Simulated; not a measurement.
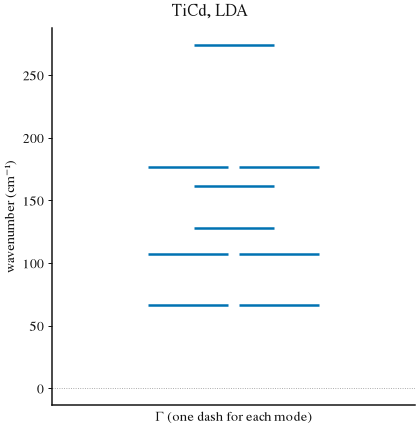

The plot gives the computed zone-centre optical phonon frequencies (the three acoustic modes are left out) for TiCd, space group P4/nmm (No. 129).

Starting cell:
```
CELL_PARAMETERS angstrom
2.82857 0.00000 0.00000
0.00000 2.82857 0.00000
0.00000 0.00000 8.75443
ATOMIC_POSITIONS crystal
Ti 0.00000 0.50000 0.61138
Ti 0.50000 0.00000 0.38862
Cd 0.00000 0.50000 0.13288
Cd 0.50000 0.00000 0.86712
```

Computed with an electronic-structure code: harmonic phonon frequencies at the zone centre with atoms at rest in the given cell, without the long-range term of polar modes, the three translations left out, imaginary frequencies are negative; plane waves with PAW datasets, Γ-centred k mesh. Level: LDA, no spin polarisation.

- wave cutoff: 420 eV
- k mesh: 14×14×6
- occupations: Fermi–Dirac
- smearing width: 0.15 eV
- pressure: 0 GPa
- phonon method: linear response

Question: Are there unstable modes?

Answer: No frequency is imaginary, so the structure is stable to these displacements (zone-boundary modes weren't tested here).

Question: What is the highest frequency?

Answer: The highest mode lies at 274.3 cm⁻¹.

Question: List the optical modes with their degeneracies.

Answer: 66.7 (×2), 106.9 (×2), 127.8, 161.2, 176.3 (×2), 274.3 cm⁻¹.

Limits of the calculation: metal sensitive to the k mesh.

Cost: a run of the LDA phonon calculation behind this took 99 s (wall time) on one thread of AMD EPYC 9R45 (Zen 5), with a peak memory of 2.1 GiB. Command: `dft run input.yaml --threads 1 --pin off --max-ram 3072MiB --backend cpu --events-out ev --progress --plain --runs-dir out`. The host was shared, so the time is rough. The program was a development build.
